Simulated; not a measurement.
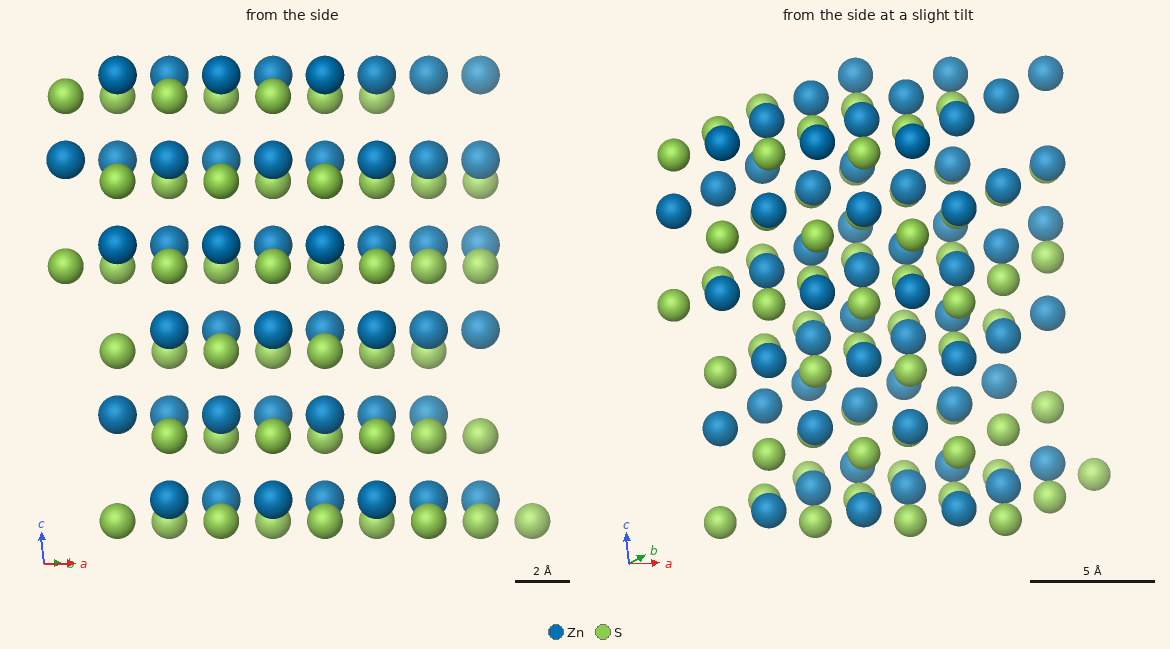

A spheres-only picture of a periodic slab, seen from the side and from the side at a slight tilt. The surface normal points up in side views; the vacuum is left out. 3×3 cells are drawn in the plane, with atoms at the edges repeated.

The cell holds 6 Zn, 6 S.

**Which species face the vacuum on either side?**

The top face ends in Zn, the bottom face in S. The faces differ, so the slab can carry a dipole.

**What is the slab's thickness, atom centre to atom centre?**

About 17 Å from the lowest to the highest atom.

**What layers make up the slab, from top to bottom?**

Twelve planes: Zn / S / Zn / S / Zn / S / Zn / S / Zn / S / Zn / S.

Starting structure: a structure listed in the Materials Project. The crystal was then opened or pressed together across a cut. A calculation with the program used it as input.

At this level of theory the run's own cell isn't at rest (forces up to 0.8 eV/Å), so its distances can differ from those at equilibrium, the more so the softer the solid.

The PBE single point behind this (12 atoms in its input) took 73 s on 2 threads of Intel Xeon Platinum 8259CL (Skylake/Cascade Lake), with a peak memory of 1 GiB. The host was shared with other jobs. The program was a development build.
